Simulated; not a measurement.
Input file:

```
crystal:
  lattice:
    - [4.7174214868, -1.7052533064, -0.0014844879]
    - [4.7174214868, 1.7052533064, -0.0014844879]
    - [-3.8604175936, 0.0, 6.8555876978]
  atoms:
    - { symbol: Nb, position: [0.1568434619, 0.1568434619, 0.1958263193] }
    - { symbol: Nb, position: [0.8431565381, 0.8431565381, 0.8041736807] }
    - { symbol: As, position: [0.405190314, 0.405190314, 0.1068224974] }
    - { symbol: As, position: [0.594809686, 0.594809686, 0.8931775026] }
    - { symbol: As, position: [0.8585701808, 0.8585701808, 0.4714877451] }
    - { symbol: As, position: [0.1414298192, 0.1414298192, 0.5285122549] }
basis:
  ecutwfc: 420
kpoints:
  mp_grid: { grid: [12, 12, 6] }
  band_path:
    path:
      - [[0.0, 0.0, 0.0], [-0.29304047, 0.29304047, 0.0]]
      - [[-0.70695953, -0.29304047, 0.0], [-0.5, -0.5, 0.0], [0.0, 0.0, 0.0], [-0.5, -0.5, 0.5], [-0.73229824, -0.26770176, 0.5]]
      - [[-0.26770176, 0.26770176, 0.5], [0.0, 0.0, 0.5], [0.0, 0.0, 0.0]]
      - [[-0.5, 0.0, 0.5], [0.0, 0.0, 0.0], [-0.5, 0.0, 0.0]]
    npoints: 14
hamiltonian:
  xc: pbe
scf:
  occupations: { method: gaussian, width: 0.1 }
  n_extra_bands: 15
output:
  forces: true
  stress: true
  eigenvalues: true
  populations: true
  dos: { projected: true, de: 0.02, nscf_kmesh: { grid: [18, 18, 9] } }
  bader: true
  write_density: true
  write_potential: true
  elf: true
  volumetric_format: npy
```

Command:

```sh
dft run input.yaml --threads 1 --pin off --max-ram 2560MiB --backend cpu --events-out ev --progress --plain --runs-dir out
```

Below, planes, directions and counts refer to the conventional cell (a = 9.43 Å, b = 3.41 Å, c = 7.87 Å, α = 90.00°, β = 119.40°, γ = 90.00°).

Space group C2/m.

Computed with DFT PBE, scalar-relativistic, plane waves, PAW.

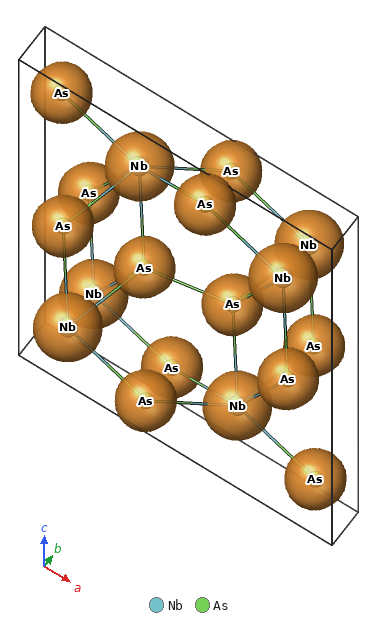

NbAs₂. Isosurface of the valence pseudo-density at 1 e/Å³ (orange), seen slightly off an axis. Sticks mark near contacts.

Which contacts does the surface bridge?

Answer. At this value the density breaks into separate islands; it holds about 70 % of the electrons treated as valence (semicore included). It bridges none of the near contacts. It is pinched off along the shortest As–As (2.48 Å), Nb–As (2.68 Å) and Nb–As (2.72 Å) contacts. On the grid the lowest density along these lines, outside the cores, is 0.52 e/Å³ (As–As, 2.48 Å), 0.39 e/Å³ (Nb–As, 2.68 Å) and 0.36 e/Å³ (Nb–As, 2.72 Å).

Timing: a run of the PBE single point behind this (6 atoms in its input) took 4.9 min of wall time on one thread of Arm Neoverse V2. The host was shared, so the time is rough. The program was a development build.
